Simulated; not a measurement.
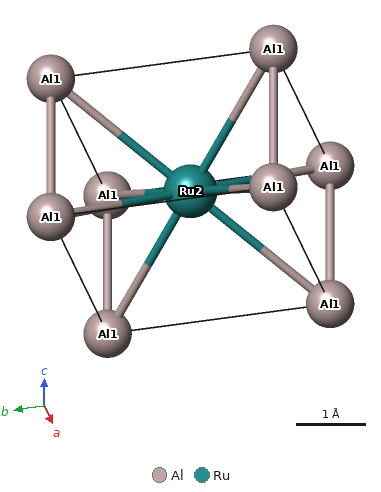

**Figure 1.** The structure as given in the input (ball-and-stick view of the cell of the calculation, seen at an oblique angle; atoms are numbered from 1 in the order of the input).

**AlRu: a changed input and its effect**

System: AlRu (P4/mmm, 2 atoms in the cell).
Method of run 1: DFT PBE, scalar-relativistic, plane waves, PAW, no spin polarisation.

The structure derives from an entry of the Crystallography Open Database. Text and figures count atoms from 1; the logs count them from 0 in places.

### The input, run 1
```yaml
crystal:
  lattice:
    - [3.3581265107, 0.0, 0.0]
    - [0.0, 3.3581265107, 0.0]
    - [0.0, 0.0, 2.3741954431]
  atoms:
    - { symbol: Al, position: [0.0, 0.0, 0.0] }
    - { symbol: Ru, position: [0.5, 0.5, 0.5] }
basis:
  ecutwfc: 420
kpoints:
  mp_grid: { grid: [18, 18, 18] }
hamiltonian:
  xc: pbe
scf:
  occupations: { method: gaussian, width: 0.15 }
output:
  forces: true
  stress: true
  eigenvalues: true
```

Command:
```bash
dft run input.yaml --threads 1 --pin off --max-ram 2560MiB --backend cpu --events-out ev --progress --plain --runs-dir out
```

Hardware: 1 thread of Intel Xeon @ 2.70GHz, 189 GiB of memory available, shared host.

### Output, shortened to warnings, some set-up lines, iterations and results (run 1)
```
Basis set: ecut = 420 eV, 519 PW (Γ), exchange–correlation on 48×48×32 points (8 copies of the dense FFT grid, shifted against one another)
Symmetry: 16 space group operations
k-points: 550 of 5832
Initial density: superposition of atomic densities (neutral atoms: chi_scale 0, normalization atom), corrected by the library's trained network
[...]
SCF iter   1: F=—  HF=-6415.976402 eV  |F-HF|=—  |Δ(HF+E_count)|=         —  Δρ=9.70e-3  dr2=6.26e-3  ethr=1.77e-3  ⟨swp⟩=5.0  Hψ=41492  notcnv=0
SCF iter   2: F=—  HF=-6415.974761 eV  |F-HF|=—  |Δ(HF+E_count)|=   1.64e-3  Δρ=5.22e-3  dr2=2.28e-3  ethr=3.30e-5  ⟨swp⟩=2.0  Hψ=13002  notcnv=0
SCF iter   3: F=—  HF=-6415.974179 eV  |F-HF|=—  |Δ(HF+E_count)|=   5.82e-4  Δρ=5.36e-4  dr2=3.88e-5  ethr=1.20e-5  ⟨swp⟩=1.1  Hψ=7719  notcnv=0
SCF iter   4: F=—  HF=-6415.974160 eV  |F-HF|=—  |Δ(HF+E_count)|=   1.85e-5  Δρ=1.46e-4  dr2=3.03e-6  ethr=2.04e-7  ⟨swp⟩=2.5  Hψ=12831  notcnv=0
SCF iter   5: F=—  HF=-6415.974160 eV  |F-HF|=—  |Δ(HF+E_count)|=   4.22e-7  Δρ=4.08e-5  dr2=2.68e-7  ethr=1.59e-8  ⟨swp⟩=1.3  Hψ=8273  notcnv=0
SCF iter   6: F=-6415.974160 eV  HF=-6415.974160 eV  |F-HF|=2.46e-9  |Δ(HF+E_count)|=   2.23e-8  Δρ=8.62e-6  dr2=7.34e-9  ethr=5.26e-10  ⟨swp⟩=4.5  Hψ=27366  notcnv=0
SCF 1 converged in 6 iterations: F = -6415.974160 eV  dr2 = 7.34e-9
SCF converged after 6 iterations
Free energy (F): -6415.974160 eV
Harris-Foulkes:  -6415.974160 eV  (|F-HF|=2.46e-9)
Internal energy: -6415.956126 eV  (E = F + TS)
E sigma→0 (E₀):  -6415.965143 eV
Entropy (-TS):   -0.018033 eV (-9.017 meV/atom)
Fermi energy:    16.957558 eV
--- Per-component energies (eV) ---
  E_band       = -119.844585
  E_kinetic    = 545.986071
  E_local      = -1906.758340  (includes V_loc(G=0)·N_el)
  E_nonlocal   = 356.222994
  E_hartree    = 691.856801
  E_xc         = -232.754974
  E_vxc        = -271.422960  (∫ρ·V_xc dr)
  E_paw        = -3929.805371  (= ΣΔE_a)
  E_vpaw       = -227.588556  (= ΣTr[D̂ρ^β])
  E_aug_tail   = -0.000188  (compensation charges beyond the density's cutoff)
  E_ewald      = -1940.703119
  E_smearing   = -0.018033  (= −TS)
  E_closure    = 0.000000  (closes the sum)
  Σ components = -6415.974160   (vs F -6415.974160, Δ=0.00e0)
--- Forces (eV/Å), atoms counted from 1 ---
  atom   1  Al    -0.00000000     0.00000000     0.00000000
  atom   2  Ru     0.00000000     0.00000000     0.00000000
  max |Σ_I F_I| component: 9.42e-29 eV/Å
--- Stress (GPa, compression-positive) ---
       -2.508573       0.000000       0.000000
        0.000000      -2.508573       0.000000
        0.000000       0.000000      74.457432
  P = ⅓ Tr σ = 23.1468 GPa (231.468 kbar)
```

The input of run 2 differs as follows (lines with − go, lines with + come):
```diff
-basis:
-  ecutwfc: 420
+  hubbard: { sites: [{ species: Ru, l: d, u_eff: 5.0 }], double_counting: amf }
+  mixing: { preconditioner: ldos }
```

How does run 2 compare with run 1?

The total energies belong to different models, so their difference says nothing on which is more stable or more accurate. The pressure goes from 23.15 to 24.94 GPa. The SCF takes 8 iterations against 6. On the same kind of shared host run 2 took about 2.3 times as long. The two runs start from different initial densities, which also moves the count.

### Output, shortened to warnings, some set-up lines, iterations and results (run 2)
```
Basis set: ecut = 420 eV, 519 PW (Γ), exchange–correlation on 48×48×32 points (8 copies of the dense FFT grid, shifted against one another)
Symmetry: 16 space group operations
k-points: 550 of 5832
Initial density: superposition of atomic densities (chi_scale 0.1, normalization cell, long waves kept (reshape's long-wave potential 0.00 eV rms))
[...]
SCF iter   1: F=—  HF=-6416.863060 eV  |F-HF|=—  |Δ(HF+E_count)|=         —  Δρ=1.11e-1  dr2=4.29e0  ethr=3.10e-3  ⟨swp⟩=5.0  Hψ=38895  notcnv=0
SCF iter   2: F=—  HF=-6415.918257 eV  |F-HF|=—  |Δ(HF+E_count)|=   9.45e-1  Δρ=3.54e-2  dr2=9.95e-2  ethr=3.10e-3  ⟨swp⟩=2.1  Hψ=19492  notcnv=0  defer=158
SCF iter   3: F=—  HF=-6416.071173 eV  |F-HF|=—  |Δ(HF+E_count)|=   1.53e-1  Δρ=1.76e-2  dr2=2.26e-2  ethr=5.24e-4  ⟨swp⟩=2.0  Hψ=17895  notcnv=0  defer=155
SCF iter   4: F=—  HF=-6416.081538 eV  |F-HF|=—  |Δ(HF+E_count)|=   1.04e-2  Δρ=6.91e-3  dr2=5.14e-3  ethr=1.19e-4  ⟨swp⟩=2.0  Hψ=13376  notcnv=0  defer=147
SCF iter   5: F=—  HF=-6416.081251 eV  |F-HF|=—  |Δ(HF+E_count)|=   2.87e-4  Δρ=1.37e-3  dr2=1.91e-4  ethr=2.70e-5  ⟨swp⟩=2.1  Hψ=13565  notcnv=0  defer=145
SCF iter   6: F=—  HF=-6416.081409 eV  |F-HF|=—  |Δ(HF+E_count)|=   1.58e-4  Δρ=4.76e-4  dr2=3.69e-5  ethr=1.01e-6  ⟨swp⟩=2.2  Hψ=12197  notcnv=0  defer=145
SCF iter   7: F=—  HF=-6416.081413 eV  |F-HF|=—  |Δ(HF+E_count)|=   4.08e-6  Δρ=1.15e-4  dr2=1.76e-6  ethr=1.94e-7  ⟨swp⟩=2.7  Hψ=12478  notcnv=0  defer=145
SCF iter   8: F=-6416.081413 eV  HF=-6416.081413 eV  |F-HF|=1.92e-9  |Δ(HF+E_count)|=   2.03e-7  Δρ=2.21e-5  dr2=3.38e-8  ethr=5.26e-10  ⟨swp⟩=4.2  Hψ=35450  notcnv=0
SCF 1 converged in 8 iterations: F = -6416.081413 eV  dr2 = 3.38e-8
SCF converged after 8 iterations
Free energy (F): -6416.081413 eV
Harris-Foulkes:  -6416.081413 eV  (|F-HF|=1.92e-9)
Internal energy: -6416.069180 eV  (E = F + TS)
E sigma→0 (E₀):  -6416.075296 eV
Entropy (-TS):   -0.012233 eV (-6.117 meV/atom)
Fermi energy:    16.993402 eV
--- Per-component energies (eV) ---
  E_band       = -120.696521
  E_kinetic    = 545.912729
  E_local      = -1906.014562  (includes V_loc(G=0)·N_el)
  E_nonlocal   = 356.212800
  E_hartree    = 691.324712
  E_xc         = -232.774916
  E_vxc        = -271.445149  (∫ρ·V_xc dr)
  E_hubbard    = -0.222580  (on-site DFT+U / exact-exchange correction)
  E_vhub       = -0.445154  (the Hubbard potential's part of the band-sum identity)
  E_paw        = -3929.804055  (= ΣΔE_a)
  E_vpaw       = -227.564624  (= ΣTr[D̂ρ^β])
  E_aug_tail   = -0.000188  (compensation charges beyond the density's cutoff)
  E_ewald      = -1940.703119
  E_smearing   = -0.012233  (= −TS)
  E_closure    = 0.000000  (closes the sum)
  Σ components = -6416.081413   (vs F -6416.081413, Δ=0.00e0)
DFT+U double counting: amf (around mean field; hamiltonian.hubbard.double_counting)
--- Forces (eV/Å), atoms counted from 1 ---
  atom   1  Al    -0.00000000    -0.00000000     0.00000000
  atom   2  Ru     0.00000000     0.00000000     0.00000000
  max |Σ_I F_I| component: 4.87e-29 eV/Å
--- Stress (GPa, compression-positive) ---
        3.164780       0.000000       0.000000
        0.000000       3.164780       0.000000
        0.000000       0.000000      68.505165
  P = ⅓ Tr σ = 24.9449 GPa (249.449 kbar)
Occupation matrices written to [file]
```

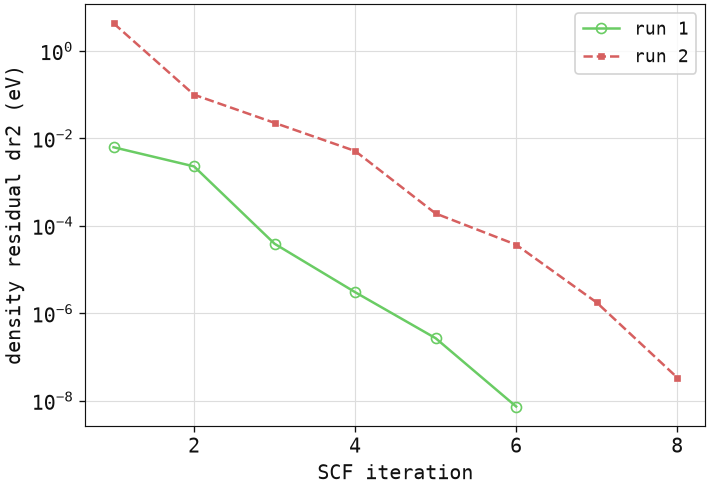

**Figure 2.** Convergence of the two runs: density residual dr2 against the SCF iteration. Run 1 takes 6 iterations in all, and run 2 takes 8.

### The two runs side by side

| quantity | run 1 | run 2 |
| --- | --- | --- |
| outcome | converged | converged |
| free energy per atom (eV) | −3207.9871 | −3208.0407 |
| energy per atom, smearing taken to zero (eV) | −3207.9826 | −3208.0376 |
| gap on the mesh (eV) | 0.00 | 0.00 |
| pressure (GPa) | 23.15 | 24.94 |
| largest force (eV/Å) | 0.000 | 0.000 |
| SCF iterations | 6 | 8 |
| irreducible k-points | 550 | 550 |
| plane waves at Γ | 519 | 519 |
| wall time (shared host) | 9.9 s | 23 s |
